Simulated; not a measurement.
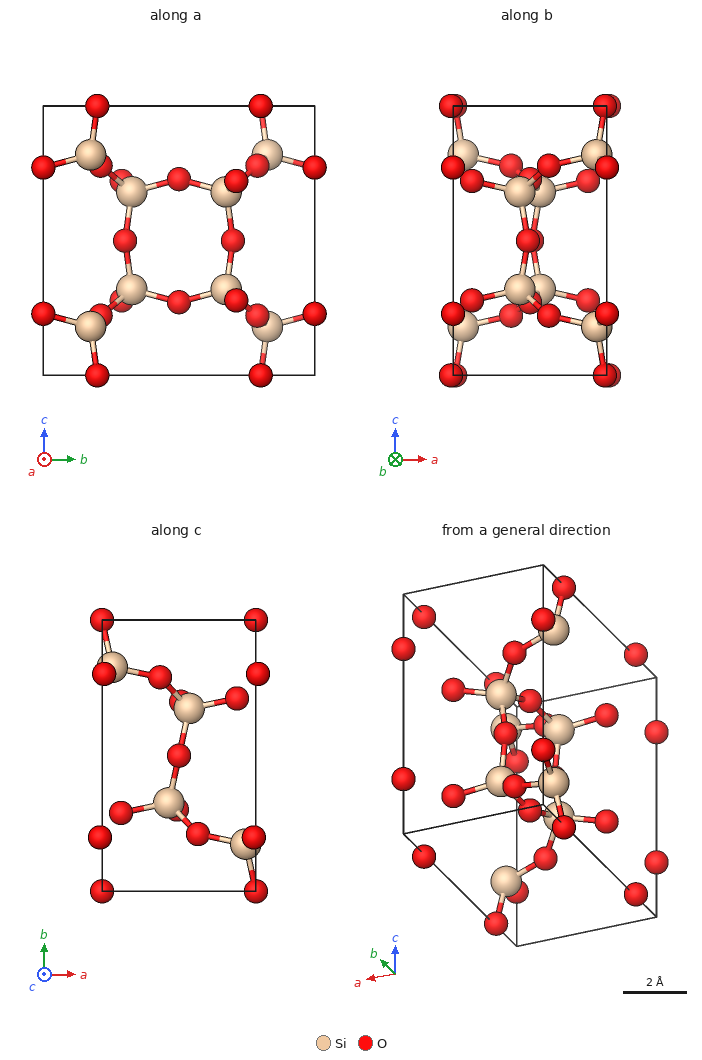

Ball-and-stick representation of a periodic structure, projected along the a axis, along the b axis, along the c axis and from a general direction. The frame is the conventional unit cell; atoms at its boundary are shown with their periodic copies.

Lattice: a = 4.96 Å, b = 8.74 Å, c = 8.68 Å, α = 90.00°, β = 90.00°, γ = 90.00°.

**Count the atoms and give the formula.**

SiO2. The cell holds 8 Si, 16 O, counting shared atoms by their share.

**Give the coordination environment of Si.**

Each Si has four O in a tetrahedral arrangement at about 1.6 Å.

**What extended units do the bonds make?**

The bonds build a three-dimensional framework.

The model was built from a structure listed in the Materials Project. Earlier steps of the study may have refined or changed the cell and positions. It was the input of a calculation with the program.

At this level of theory the cell isn't at rest (compressed, at 4 GPa), so its distances can differ from those at equilibrium, the more so the softer the solid.

Run time: the run behind this (24 atoms in its input) took 46 s of wall time on one thread of Intel Xeon Platinum 8175M (Skylake/Cascade Lake). The host was shared, so the time is rough. The program was a development build.
